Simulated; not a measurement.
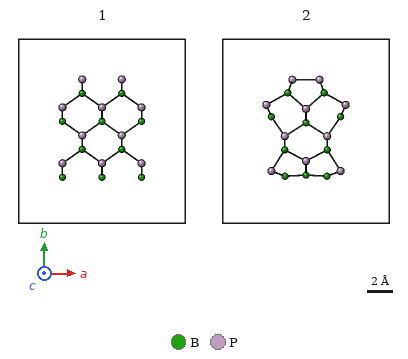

Two geometries of a wire of composition BP, drawn at one scale. One is the start of a relaxation, the other its converged end. A ball-and-stick model of the 2 repeat of the cell, with the vacuum cut short (origin shifted), seen along the c axis.

Method: DFT PBE, scalar-relativistic, plane waves, PAW. (plane-wave cutoff 420 eV; k-point mesh 1 × 1 × 10; occupations gaussian; smearing width 0.05 eV; collinear spin; cell relaxed at fixed a, b, alpha, beta, gamma; force threshold 0.02 eV/Å; at most 45 steps)

**Which one is relaxed?**

Structure 2 is the relaxed one. Case: wire along [1 1 0], 20 atoms a period. The largest moves relative to the structure's centre, 1.52 Å, are those of B atoms. Largest moves by element: B 1.52 Å, P 0.75 Å. Along the periodic axis the drawn cell goes c 6.432 → 6.389 Å (−0.7 %). Near-neighbour distances that change, for instance: B–B 3.216 → 1.704 Å, B–P 3.771 → 2.638 Å, P–P 3.216 → 2.204 Å, B–P 1.969 → 2.041 Å. New near contacts form: B–B (3.22 → 1.70 Å), P–P (3.22 → 2.20 Å). Among the angles between lasting bonds that change: B–P–B 109.5° → 83.1°, B–P–B 109.5° → 92.2°, B–P–B 109.5° → 93.4°. After 15 accepted moves (18 points after the start) the energy has fallen by 7.331 eV per cell of the calculation. Largest force component: 2.6 eV/Å at the start, 0.015 eV/Å at the end. The line search rejected the trial steps at points 4, 15 of the run, counted from 0. At 1 point the geometry stayed and the basis and grid were re-selected for the new cell (energy shift of 1.2 meV per cell of the calculation at most each time). The program noted that the starting moments weren't kept. The run may lie on a higher electronic state than the lowest, so the end point isn't shown to be the ground-state structure.

The PBE cell relaxation behind this (20 atoms in its input) took 8.3 min of wall time on 4 threads of Intel Xeon 6975P-C (Granite Rapids), with a peak memory of 2.3 GiB. The command was `dft run input.yaml --threads 4 --pin off --max-ram 11264MiB --backend cpu --events-out ev --progress --plain --runs-dir out`. The host was shared, so the time is rough. The program was a development build.
